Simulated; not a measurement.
## Run report: SnS, density-of-states calculation

The run: density-of-states calculation of SnS (Cmcm, 4 atoms in the cell). Method and program: DFT LC-wPBE, scalar-relativistic, plane waves, PAW, no spin polarisation.

The structure derives from an entry of the Crystallography Open Database. Figures and captions count atoms from 1; the log counts them from 0 in places.

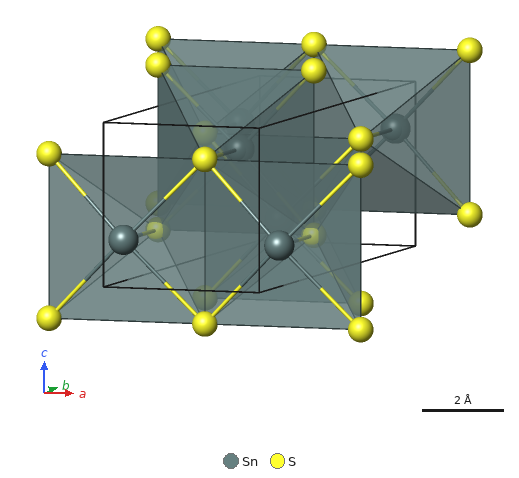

The input geometry (polyhedral view of the cell 2 times as large as that of the calculation, set on its symmetry axes, seen slightly off an axis; polyhedra are completed across the faces of the cell). An atom can appear more than once, as a periodic image.

Input file:
```yaml
crystal:
  lattice:
    - [2.0555139551, -5.8730674029, 0.0]
    - [2.0555139551, 5.8730674029, 0.0]
    - [0.0, 0.0, 4.1190764989]
  atoms:
    - { symbol: Sn, position: [0.8720973749, 0.1279026251, 0.25] }
    - { symbol: Sn, position: [0.1279026251, 0.8720973749, 0.75] }
    - { symbol: S, position: [0.6505686704, 0.3494313296, 0.25] }
    - { symbol: S, position: [0.3494313296, 0.6505686704, 0.75] }
basis:
  ecutwfc: 420
  ecutrho_ratio: 4
kpoints:
  mp_grid: { grid: [4, 4, 4] }
hamiltonian:
  xc: lc_wpbe
scf:
  occupations: { method: gaussian, width: 0.05 }
  n_extra_bands: 11
output:
  forces: true
  stress: true
  eigenvalues: true
  populations: true
  dos: { projected: true, de: 0.02 }
  write_density: true
  write_potential: true
  elf: true
  volumetric_format: npy
```

Hardware: 4 threads of Arm Neoverse V2, 24 GiB of memory available, shared host.

Launched with:
```bash
dft run input.yaml --threads 4 --pin off --max-ram 8192MiB --backend cpu --events-out ev --progress --plain --runs-dir out
```

The program's output:
```
Warning: output.stress: scf.convergence.dr2_threshold = 1e-7 eV (the SCF's general default) is looser than the 4e-10 eV advised for a printed stress (1e-10 eV for each atom of the cell: 4). What an SCF threshold leaves in a stress goes as its square root, and in the free energy as the threshold itself, and one threshold admits the most on a small cell: of the crystals measured, under no hybrid functional and no lock of the moments, on runs that ended without the residual-converged pass, on stresses that held no estimate of that error, the worst erred by over 100 MPa in a component at 1e-7 eV an atom and by under 5 at 1e-10. Set scf.convergence.dr2_threshold to 4e-10 eV or tighter. The threshold is an SCF's pass mark: one that does not reach it within its budget of iterations ends unconverged, or closes short of it on a stop that the run arms, and scf.convergence.dr2_threshold's page says what that costs each kind of run
Warning: output.stress: scf.exx.energy_threshold = 1e-6 eV is looser than the 4e-8 eV advised for a stress under a hybrid functional (1e-8 eV for each atom of the cell: 4). Every SCF of the exchange loop can meet its threshold on dr2 while the loop round them stops early: no threshold on dr2 bounds what that leaves in the stress. Set scf.exx.energy_threshold to 4e-8 eV or tighter. The threshold is the loop's pass mark: a loop that does not reach it within its budget of cycles ends unconverged, and scf.exx.energy_threshold's page has the law
scf.n_extra_bands = 11 over 20 filled bands (N_el = 40.0): the run solves 31 bands
Engine: dft, aarch64-unknown-linux-gnu
Pseudopotentials: kind: paw
Pseudopotential: Sn, paw, valence charge 14, recommended cutoff 420 eV (normal), Sn.paw
Pseudopotential: S, paw, valence charge 6, recommended cutoff 420 eV (normal), S.paw
Functional definition: LC-wPBE
  parameter omega = 0.4/bohr
  exchange = pbe_x_sr(omega) + exact_x_lr(omega)
  correlation = pbe_c
Crystal: 4 atoms, lattice volume = 99.452 Å³
Basis set: ecut = 420 eV, 1945 PW (Γ), exchange–correlation on 90×90×60 points (8 copies of the dense FFT grid, shifted against one another)
Bands: 31, of which v1, the nominal top of the filled ones, is band 20 counted from 1 (19 counted from 0)
Symmetry: 8 space group operations
Space group: Cmcm (ITA 63), of the structure as read, at distance tolerance 4.6e-5 Å
k-points: 21 of 64
Non-local potential: Sn, projectors of the file, l = 0: 2, l = 1: 2, l = 2: 2, l = 3: 2
Non-local potential: S, projectors of the file, l = 0: 2, l = 1: 2, l = 2: 2
PAW form: soft (Blöchl's): semilocal exchange-correlation on the pseudo side does not see the compensation charge
PAW frozen core: Sn, regenerated for the run's functional, and the local potential with it (the file was generated under x = pbe(κ = 0.804, μ = 0.2195149727645171), c = pbe(β = 0.06672455060314922))
PAW frozen core: S, regenerated for the run's functional, and the local potential with it (the file was generated under x = pbe(κ = 0.804, μ = 0.2195149727645171), c = pbe(β = 0.06672455060314922))
PAW one-centre angular grid: Sn, 590 points (default); XC on 64 Gauss nodes
PAW one-centre angular grid: S, 110 points (default); XC on 64 Gauss nodes
Initial density: superposition of atomic densities (neutral atoms: chi_scale 0, normalization atom), corrected by the library's trained network
Initial wavefunctions: pseudopotential atomic-orbital guess
Functional: x = pbe(κ = 0.804, μ = 0.2195149727645171), c = pbe(β = 0.06672455060314922), warm-up for x = pbe(κ = 0.804, μ = 0.2195149727645171) + 1 (exact − pbe) at long range (ω = 0.7558904498503081 Å⁻¹), c = pbe(β = 0.06672455060314922)
SCF iter   1: F=—  HF=-13854.336531 eV  |F-HF|=—  |Δ(HF+E_count)|=         —  Δρ=1.70e-3  dr2=2.38e-3  ethr=1.77e-3  ⟨swp⟩=15.2  Hψ=3511  notcnv=0
preconditioner: auto → none  [insulator: Δε(μ)=0.582 eV  Ē_g=19.077 eV  σ=0.050 eV  W_gap=1.00  n_scr=26 (ndim 8)  ℏωp=23.5 eV  f_vac=0.000  D(μ)=0.00/eV (n_scr^D=0)]
SCF iter   2: F=—  HF=-13854.337235 eV  |F-HF|=—  |Δ(HF+E_count)|=   7.04e-4  Δρ=6.62e-4  dr2=3.84e-4  ethr=5.95e-6  ⟨swp⟩=4.1  Hψ=1854  notcnv=0
SCF iter   3: F=—  HF=-13854.337450 eV  |F-HF|=—  |Δ(HF+E_count)|=   2.15e-4  Δρ=2.77e-4  dr2=2.16e-4  ethr=9.61e-7  ⟨swp⟩=3.2  Hψ=1425  notcnv=0
iter 4 solved again at ethr=1.19e-8 eV; its pass at ethr=5.39e-7 eV (dr2=4.77e-6 eV) is discarded
SCF iter   4: F=-13854.337435 eV  HF=-13854.337427 eV  |F-HF|=8.26e-6  |Δ(HF+E_count)|=   2.30e-5  Δρ=9.43e-5  dr2=5.40e-6  ethr=1.19e-8  ⟨swp⟩=4.0  Hψ=2538  notcnv=0
SCF 1 stopped early in 4 iterations: F = -13854.337435 eV  dr2 = 5.40e-6
  greatest PAW one-centre occupation: 0.992 electrons in one spin orbital (limit 2), on the Sn atom at site 1 (counted from 0), in its partial waves of l = 2
Initial density: handed on by an earlier stage of this run
Initial wavefunctions: those handed on with the density
Functional: x = pbe(κ = 0.804, μ = 0.2195149727645171) + 1 (exact − pbe) at long range (ω = 0.7558904498503081 Å⁻¹), c = pbe(β = 0.06672455060314922)
Exchange kernel: α = 0.0000 at short range, 1.0000 at long range (ω = 0.7559 Å⁻¹), several ranges, Wigner–Seitz truncation, v(0) = 11542.0074 eV·Å³, q-mesh 4×4×4, nearest image of the exchange supercell L = 16.44 Å, pair-density grid 32×32×24, without the augmentation charges, whose exchange is taken in its separable form by FFT convolution over the k-point mesh (sized by the pseudopotential files, none under that of scf.exx.ecutfock_ratio: 2, 27×45×30 at the most), smooth part of the exact exchange by density-matrix convolution
Frozen-core exchange: fock
SCF iter   1: F=—  HF=-13852.385871 eV  |F-HF|=—  |Δ(HF+E_count)|=         —  Δρ=5.96e-3  dr2=6.28e-2  ethr=1.35e-7  ⟨swp⟩=12.3  Hψ=4181  notcnv=0
preconditioner: auto → none  [insulator: Δε(μ)=4.200 eV  Ē_g=15.804 eV  σ=0.050 eV  W_gap=1.00  n_scr=26 (ndim 8)  ℏωp=14.9 eV  f_vac=0.000  D(μ)=0.00/eV (n_scr^D=0)]
SCF iter   2: F=—  HF=-13852.362723 eV  |F-HF|=—  |Δ(HF+E_count)|=   2.31e-2  Δρ=2.54e-3  dr2=7.86e-2  ethr=1.35e-7  ⟨swp⟩=5.0  Hψ=2808  notcnv=0
SCF iter   3: F=—  HF=-13852.361068 eV  |F-HF|=—  |Δ(HF+E_count)|=   1.65e-3  Δρ=8.05e-4  dr2=7.42e-2  ethr=1.35e-7  ⟨swp⟩=5.0  Hψ=1734  notcnv=0
SCF iter   4: F=—  HF=-13852.504900 eV  |F-HF|=—  |Δ(HF+E_count)|=   1.44e-1  Δρ=1.49e-3  dr2=4.02e-2  ethr=1.35e-7  ⟨swp⟩=5.0  Hψ=2163  notcnv=0
SCF iter   5: F=—  HF=-13852.547678 eV  |F-HF|=—  |Δ(HF+E_count)|=   4.28e-2  Δρ=8.32e-4  dr2=1.61e-2  ethr=1.35e-7  ⟨swp⟩=5.0  Hψ=2395  notcnv=0
SCF iter   6: F=—  HF=-13852.579740 eV  |F-HF|=—  |Δ(HF+E_count)|=   3.21e-2  Δρ=3.63e-4  dr2=4.23e-4  ethr=1.35e-7  ⟨swp⟩=5.1  Hψ=2714  notcnv=0
SCF iter   7: F=-13852.580006 eV  HF=-13852.580033 eV  |F-HF|=2.63e-5  |Δ(HF+E_count)|=   2.93e-4  Δρ=1.66e-4  dr2=8.56e-5  ethr=1.35e-7  ⟨swp⟩=4.0  Hψ=1498  notcnv=0  defer=1
SCF 2 stopped early in 7 iterations: F = -13852.580006 eV  dr2 = 8.56e-5
  Residual-converged pass: ⟨swp⟩=4.4  Hψ=1719  notcnv=0  max |occ|·‖R‖ = 6.5e-6 eV (tolerance 6.7e-6 eV)  dr2=8.57e-5  dr2_onsite=1.39e-6  max |Δocc| = 0.0e0
  greatest PAW one-centre occupation: 0.993 electrons in one spin orbital (limit 2), on the Sn atom at site 1 (counted from 0), in its partial waves of l = 2
hybrid outer 1: dexx = +3.656e-1 eV, tail = 6.91e-4 eV
Exchange kernel: α = 0.0000 at short range, 1.0000 at long range (ω = 0.7559 Å⁻¹), several ranges, Wigner–Seitz truncation, v(0) = 11542.0074 eV·Å³, q-mesh 4×4×4, nearest image of the exchange supercell L = 16.44 Å, pair-density grid 32×32×24, without the augmentation charges, whose exchange is taken in its separable form by FFT convolution over the k-point mesh (sized by the pseudopotential files, none under that of scf.exx.ecutfock_ratio: 2, 27×45×30 at the most), smooth part of the exact exchange by density-matrix convolution
Frozen-core exchange: fock
SCF iter   1: F=—  HF=-13852.580340 eV  |F-HF|=—  |Δ(HF+E_count)|=         —  Δρ=9.30e-5  dr2=3.27e-5  ethr=8.63e-6  ⟨swp⟩=3.9  Hψ=1375  notcnv=0
preconditioner: auto → none  [insulator: Δε(μ)=4.778 eV  Ē_g=17.509 eV  σ=0.050 eV  W_gap=1.00  n_scr=26 (ndim 8)  ℏωp=16.2 eV  f_vac=0.000  D(μ)=0.00/eV (n_scr^D=0)]
SCF iter   2: F=—  HF=-13852.580383 eV  |F-HF|=—  |Δ(HF+E_count)|=   4.34e-5  Δρ=5.66e-5  dr2=9.26e-6  ethr=4.00e-8  ⟨swp⟩=4.1  Hψ=1690  notcnv=0  defer=1
SCF iter   3: F=—  HF=-13852.580398 eV  |F-HF|=—  |Δ(HF+E_count)|=   1.47e-5  Δρ=3.93e-5  dr2=3.80e-6  ethr=9.37e-9  ⟨swp⟩=4.1  Hψ=1605  notcnv=0  defer=1
SCF iter   4: F=—  HF=-13852.580398 eV  |F-HF|=—  |Δ(HF+E_count)|=   1.34e-7  Δρ=1.96e-5  dr2=1.16e-6  ethr=7.06e-9  ⟨swp⟩=3.2  Hψ=1260  notcnv=0  defer=3
SCF iter   5: F=—  HF=-13852.580398 eV  |F-HF|=—  |Δ(HF+E_count)|=   1.15e-7  Δρ=1.07e-5  dr2=2.91e-7  ethr=2.16e-9  ⟨swp⟩=3.4  Hψ=1338  notcnv=0  defer=9
SCF iter   6: F=—  HF=-13852.580398 eV  |F-HF|=—  |Δ(HF+E_count)|=   5.53e-8  Δρ=2.99e-6  dr2=2.07e-8  ethr=6.40e-10  ⟨swp⟩=3.9  Hψ=1307  notcnv=0  defer=10
SCF iter   7: F=—  HF=-13852.580398 eV  |F-HF|=—  |Δ(HF+E_count)|=   2.49e-9  Δρ=4.86e-7  dr2=4.55e-10  ethr=4.66e-11  ⟨swp⟩=4.7  Hψ=1795  notcnv=0  defer=4
SCF iter   8: F=-13852.580398 eV  HF=-13852.580398 eV  |F-HF|=1.98e-10  |Δ(HF+E_count)|=  2.42e-10  Δρ=3.10e-7  dr2=2.30e-10  ethr=1.00e-12  ⟨swp⟩=4.0  Hψ=1718  notcnv=0
SCF 3 converged in 8 iterations: F = -13852.580398 eV  dr2 = 2.30e-10
  Residual-converged pass: ⟨swp⟩=3.0  Hψ=1195  notcnv=0  max |occ|·‖R‖ = 2.6e-7 eV (tolerance 2.7e-7 eV)  dr2=2.30e-10  dr2_onsite=1.35e-11  max |Δocc| = 0.0e0
hybrid outer 2: dexx = +1.153e-4 eV, tail = 9.82e-7 eV, Δε = 6.94e-3 eV (about 4.46e-4 eV left of the loop's levels), ΔF = 5.12e-2 eV/Å (tail 1.02e-2)
Exchange kernel: α = 0.0000 at short range, 1.0000 at long range (ω = 0.7559 Å⁻¹), several ranges, Wigner–Seitz truncation, v(0) = 11542.0074 eV·Å³, q-mesh 4×4×4, nearest image of the exchange supercell L = 16.44 Å, pair-density grid 32×32×24, without the augmentation charges, whose exchange is taken in its separable form by FFT convolution over the k-point mesh (sized by the pseudopotential files, none under that of scf.exx.ecutfock_ratio: 2, 27×45×30 at the most), smooth part of the exact exchange by density-matrix convolution
Frozen-core exchange: fock
SCF iter   1: F=—  HF=-13852.580402 eV  |F-HF|=—  |Δ(HF+E_count)|=         —  Δρ=2.28e-6  dr2=6.90e-9  ethr=1.23e-8  ⟨swp⟩=4.7  Hψ=1380  notcnv=0
preconditioner: auto → none  [insulator: Δε(μ)=4.779 eV  Ē_g=17.510 eV  σ=0.050 eV  W_gap=1.00  n_scr=26 (ndim 8)  ℏωp=16.2 eV  f_vac=0.000  D(μ)=0.00/eV (n_scr^D=0)]
SCF iter   2: F=—  HF=-13852.580402 eV  |F-HF|=—  |Δ(HF+E_count)|=   2.61e-8  Δρ=1.65e-6  dr2=2.72e-9  ethr=8.61e-12  ⟨swp⟩=5.1  Hψ=2013  notcnv=0  defer=1
SCF iter   3: F=-13852.580402 eV  HF=-13852.580402 eV  |F-HF|=1.40e-10  |Δ(HF+E_count)|=   1.63e-9  Δρ=4.20e-7  dr2=2.55e-10  ethr=4.79e-12  ⟨swp⟩=4.0  Hψ=1539  notcnv=0  defer=1
SCF 4 converged in 3 iterations: F = -13852.580402 eV  dr2 = 2.55e-10
  Residual-converged pass: ⟨swp⟩=3.4  Hψ=1425  notcnv=0  max |occ|·‖R‖ = 2.7e-7 eV (tolerance 2.7e-7 eV)  dr2=2.61e-10  dr2_onsite=1.28e-11  max |Δocc| = 0.0e0
```

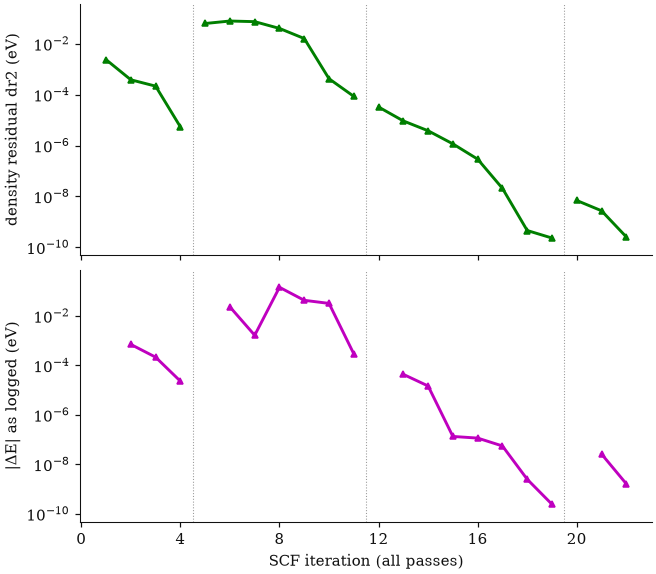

Convergence of the self-consistent field: density residual dr2 and size of the energy change against the SCF iteration. The run starts with a semilocal functional; after that each stretch between dotted lines is one SCF of the hybrid functional between two exact rebuilds of the exchange operator by the outer loop. Early passes are stopped at a loose threshold. The passes take 4, 7, 8 and 3 iterations.

```
hybrid outer 3: dexx = +2.945e-8 eV, tail = 2.66e-9 eV, Δε = 1.88e-4 eV (about 2.42e-5 eV left of the loop's levels), ΔF = 1.09e-3 eV/Å (tail 5.05e-4)
hybrid SCF converged: 3 outer / 18 inner (+4 warm-up), last move |dexx| = 2.94e-8 eV, tail = 2.66e-9 eV
Stability not checked: this state was not tested for a lower state beside it, because the functional holds exact exchange (a hybrid, or Hartree-Fock), whose exchange loop this test does not read (fock_operator; see scf.lower_state_search)
Free energy (F): -13852.580402 eV
Frozen-core exchange: fock
Harris-Foulkes:  -13852.580402 eV  (|F-HF|=1.40e-10)
Internal energy: -13852.580402 eV  (E = F + TS)
E sigma→0 (E₀):  -13852.580402 eV
Fermi energy:    7.949228 eV
--- Per-component energies (eV) ---
  E_band       = -411.085531
  E_kinetic    = 582.575236
  E_local      = -2194.842268  (includes V_loc(G=0)·N_el)
  E_nonlocal   = -11.995767
  E_hartree    = 1241.561793
  E_xc         = -676.673380
  E_vxc        = -234.361782  (∫ρ·V_xc dr)
  E_exx        = -200.479726  (= α·E_x^exact, valence–valence)
  E_paw        = -9549.588239  (= ΣΔE_a)
  E_vpaw       = -634.625087  (= ΣTr[D̂ρ^β])
  E_aug_tail   = 0.000002  (compensation charges beyond the density's cutoff)
  E_ewald      = -3045.415478
  E_core_change = 2.277426  (= ΣΔE_core)
  E_smearing   = -0.000000  (= −TS)
  E_closure    = -0.000000  (closes the sum)
  Σ components = -13852.580402   (vs F -13852.580402, Δ=0.00e0)
--- Forces (eV/Å), atoms counted from 1 ---
  atom   1  Sn     0.00000000     0.56234760     0.00000000
  atom   2  Sn     0.00000000    -0.56234760    -0.00000000
  atom   3  S      0.00000000    -0.70389514    -0.00000000
  atom   4  S      0.00000000     0.70389514     0.00000000
  max |Σ_I F_I| component: 1.11e-16 eV/Å
--- Stress (GPa, compression-positive) ---
       -2.169014      -0.000000       0.000000
       -0.000000      -5.333485      -0.000000
        0.000000      -0.000000      -1.914691
  P = ⅓ Tr σ = -3.1391 GPa (-31.391 kbar)
--- Band table (eV; the first three rows and the last of 21) ---
  k-point 0: bands = ["-19.0886", "-19.0816", "-19.0662", "-19.0649", "-19.0302", "-19.0078", "-18.9842", "-18.9724", "-18.9683", "-18.9393", "-11.9018", "-9.5458", "-2.1673", "-1.7281", "-0.4863", "0.4275", "0.7967", "2.0841", "2.5560", "4.5047", "13.9164", "14.8326", "15.0206", "15.8830", "16.2712", "16.3084", "16.9349", "17.1496", "17.9114", "19.9957", "20.0477"]
  k-point 1: bands = ["-19.0777", "-19.0775", "-19.0770", "-19.0754", "-19.0217", "-18.9991", "-18.9850", "-18.9693", "-18.9670", "-18.9522", "-11.4510", "-9.6134", "-3.6664", "-2.2483", "-1.0066", "1.4099", "1.5111", "2.5086", "3.9172", "4.2947", "12.9805", "13.0903", "13.1710", "14.5493", "15.6506", "15.7692", "16.8514", "18.7343", "19.1699", "20.5647", "20.8573"]
  k-point 2: bands = ["-19.0888", "-19.0888", "-19.0702", "-19.0702", "-18.9985", "-18.9985", "-18.9768", "-18.9768", "-18.9662", "-18.9662", "-10.3552", "-10.3552", "-3.9867", "-3.9867", "0.5352", "0.5352", "2.5568", "2.5568", "5.0369", "5.0369", "11.1246", "11.1246", "12.1840", "12.1840", "16.0711", "16.0711", "20.4524", "20.4524", "20.8489", "20.8489", "22.0865"]
  k-point 20: bands = ["-19.0862", "-19.0862", "-19.0689", "-19.0689", "-19.0166", "-19.0166", "-18.9686", "-18.9686", "-18.9584", "-18.9584", "-10.2724", "-10.2724", "-4.7787", "-4.7787", "2.4681", "2.4681", "2.5577", "2.5577", "4.6378", "4.6378", "11.8342", "11.8342", "12.7248", "12.7248", "13.3410", "13.3410", "18.7188", "18.7188", "19.4321", "19.4321", "21.2737"]
--- Löwdin populations: 4 sites ---
  site symbol       q [e]
     0     Sn     13.3805
     1     Sn     13.3805
     2      S      6.5418
     3      S      6.5418
  spilling = 0.003886 (of n_electrons = 40.000000)
```

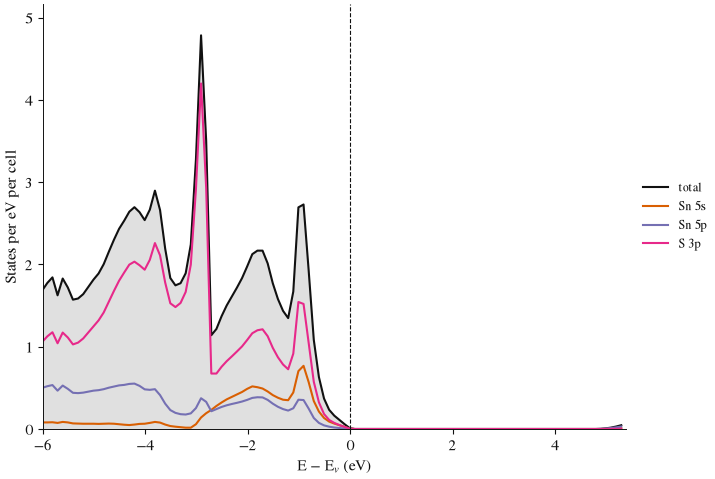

Density of states (projected on Löwdin-orthogonalised atomic shells), with energies from the valence-band top. There is a gap of 4.78 eV on the k-point mesh.

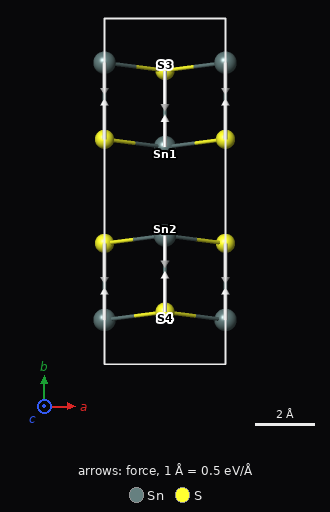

Forces on the atoms as white arrows (ball-and-stick view of the cell 2 times as large as that of the calculation, set on its symmetry axes, along the c axis; atoms are numbered from 1 in the order of the input). The largest act on S3, S4 (0.70 eV/Å); Sn1, Sn2 (0.56 eV/Å). The geometry is not a stationary point of this energy.

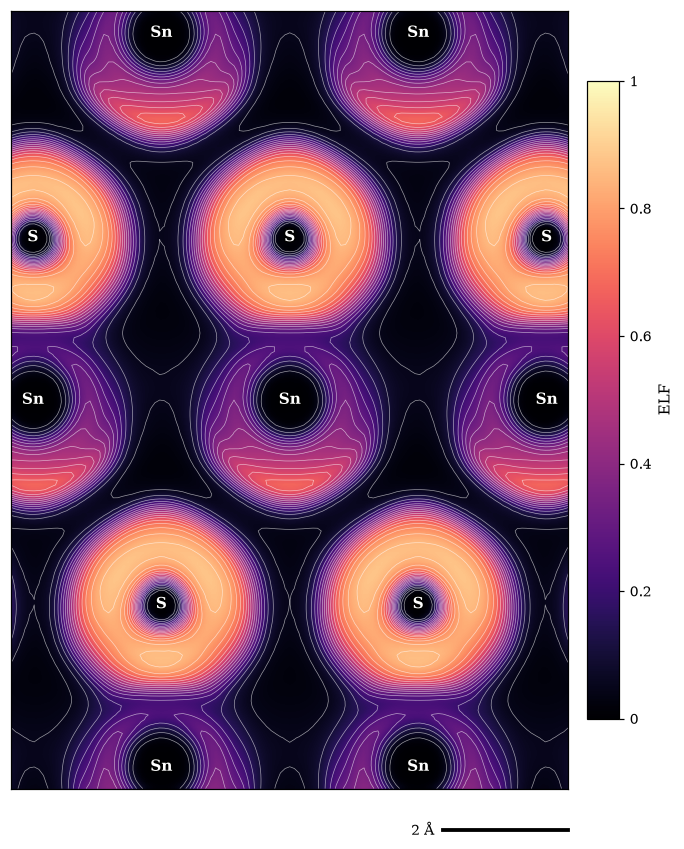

Electron localisation function on the (001) plane of the conventional cell. Atoms in the plane: Sn and S. Sn–S (2.60 Å): the ELF is about 0.55 at the midpoint. The fields are those of the smooth PAW valence density.

Summary:

- outcome: converged
- space group (tolerance 0.01 Å): Cmcm (63)
- electrons treated: 40
- free energy: −13852.5804 eV
- Fermi energy: 7.949 eV
- gap on the k-point mesh: 4.78 eV
- pressure: −3.14 GPa
- largest force (length of the vector): 0.704 eV/Å
- wall time: 34 s (CPU time 1.9 min)
- peak memory: 2 GiB

The program warns: the exchange loop's threshold is looser than advised for the stress; the SCF threshold is looser than advised for the printed stress.
